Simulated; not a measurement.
## Electronic structure of Hf11TiS36 (cell charge +1, with a compensating background) (cell with a defect) in real space

```
Ti Hf S
1.0
     3.88683    0.00000    9.02368
   -10.07788    0.00000   -0.03552
     0.00000  -10.70401    0.00000
Ti Hf S
1 11 36
Cartesian
  -4.3624 -4.4600 5.8442
  -4.3627 -0.9158 5.8639
  -4.3627 -8.0042 5.8639
  0.6760 -4.4600 5.9036
  0.6763 -0.8934 5.8989
  0.6763 -8.0267 5.8989
  -1.8325 -6.2364 3.1271
  -1.8325 -2.6837 3.1271
  -1.8308 -9.8120 3.1203
  -6.8632 -6.2363 3.1073
  -6.8632 -2.6837 3.1073
  -6.8647 -9.8120 3.1010
  -0.7705 -4.4600 1.5965
  -0.7797 -0.8960 1.5933
  -0.7797 -8.0239 1.5933
  -5.8126 -4.4600 1.5664
  -5.8057 -0.8971 1.5793
  -5.8057 -8.0229 1.5793
  -5.4060 -6.1533 7.3254
  -5.4060 -2.7667 7.3254
  -5.4162 -9.8120 7.3945
  -0.3787 -6.2458 7.4324
  -0.3787 -2.6742 7.4324
  -0.3784 -9.8120 7.4273
  -4.3526 -6.1823 4.0366
  -4.3526 -2.7377 4.0366
  -4.3524 -9.8120 4.0145
  0.6871 -6.2374 4.0373
  0.6871 -2.6825 4.0373
  0.6870 -9.8120 4.0322
  -1.8640 -4.4600 4.9909
  -1.8400 -0.8938 4.9856
  -1.8400 -8.0262 4.9856
  -6.8529 -4.4600 4.9715
  -6.8767 -0.8937 4.9660
  -6.8767 -8.0263 4.9660
  -3.3375 -6.1546 7.3405
  -3.3375 -2.7654 7.3405
  -3.3266 -9.8120 7.4065
  1.7139 -6.2458 7.4455
  1.7139 -2.6742 7.4455
  1.7147 -9.8120 7.4397
  -2.8632 -4.4600 1.5712
  -2.8733 -0.8969 1.5875
  -2.8733 -8.0231 1.5875
  -7.9058 -4.4600 1.5595
  -7.8997 -0.8960 1.5613
  -7.8997 -8.0239 1.5613
```

The program warned that a starting moment wasn't kept; spin-polarised, but the moments vanished.

Computed with DFT PBEsol, scalar-relativistic, plane waves, PAW.

Core electrons are frozen (PAW), and the valence fields are smoothed inside the atomic spheres.

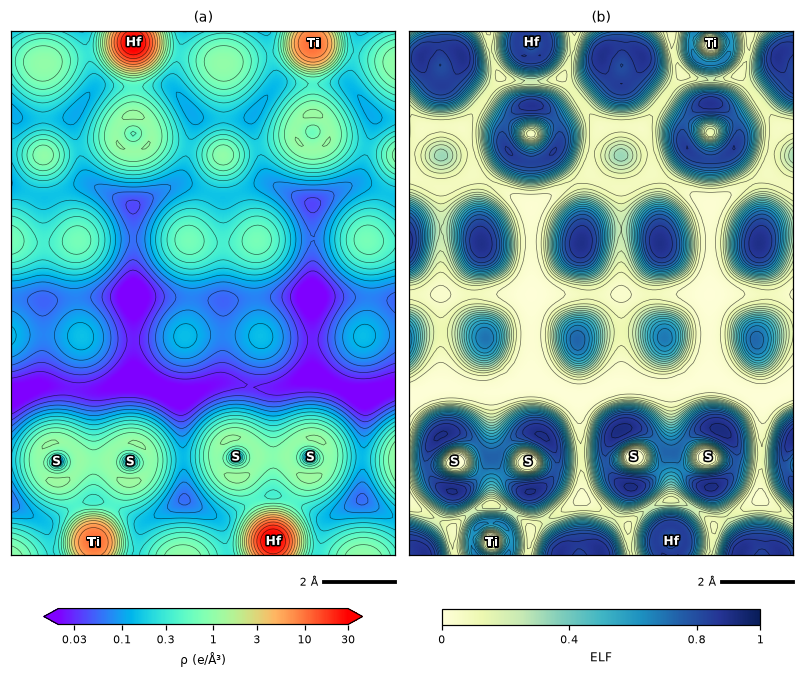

Figure 1. (a) valence electron density; (b) electron localisation function on the (101) plane of the calculation cell.

> What do the fields say about this system?

- Atoms in the plane: Ti, Hf and S.
- Atoms just off the plane (Hf, 0.9 Å away and S, 0.3 Å away) can leave unmarked features too.
- S–S (2.07 Å): the density is about 0.94 e/Å³ at the midpoint; the ELF peaks at about 0.75 between the atoms.
- Ti–S (2.48 Å): the density is about 0.43 e/Å³ at the midpoint; the ELF peaks at about 0.85 in the valence shell of S, 0.8 Å from its nucleus, and is about 0.45 at the midpoint.
- Hf–S (2.58 Å): ρ is about 0.43 e/Å³ halfway; the ELF peaks at about 0.85 in the valence shell of S, 0.8 Å from its nucleus, and is about 0.35 at the midpoint.
- Between the atoms the lowest density in this plane is 0.01 e/Å³.
- The features right at Ti and Hf lie inside the PAW spheres, where the map follows smoothed inner orbitals and isn't to be read closely.

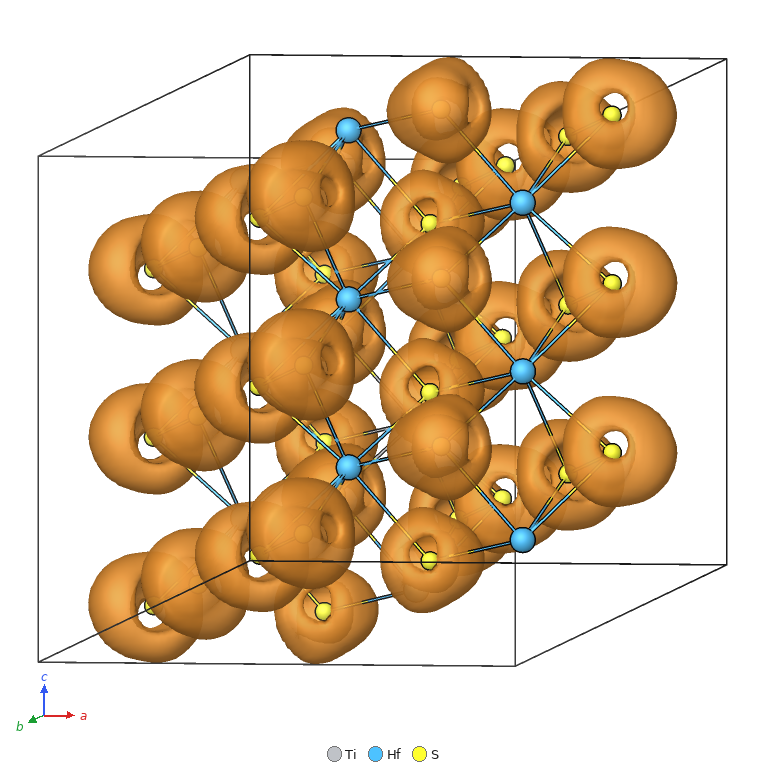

Figure 2. Isosurface of the electron localisation function at 0.8 (orange), seen at an oblique angle. Core shells and regions of very low density are left out. Sticks mark near contacts.

> Identify the bonds, lone pairs and shells in this picture.

At this value the surface marks out 36 regions wrapped around S (the valence shell of each), counted in one cell of 48 atoms. Regions shared between cells count once.

Time and hardware: the PBEsol relaxation behind this (48 atoms in its input) needed 1.8 min of wall time on 4 threads of Intel Xeon 6975P-C (Granite Rapids), with a peak memory of 5.3 GiB. Command: `dft run input.yaml --threads 4 --pin off --max-ram 10240MiB --backend cpu --events-out ev --progress --plain --runs-dir out`. The host was shared, and the program was a development build.
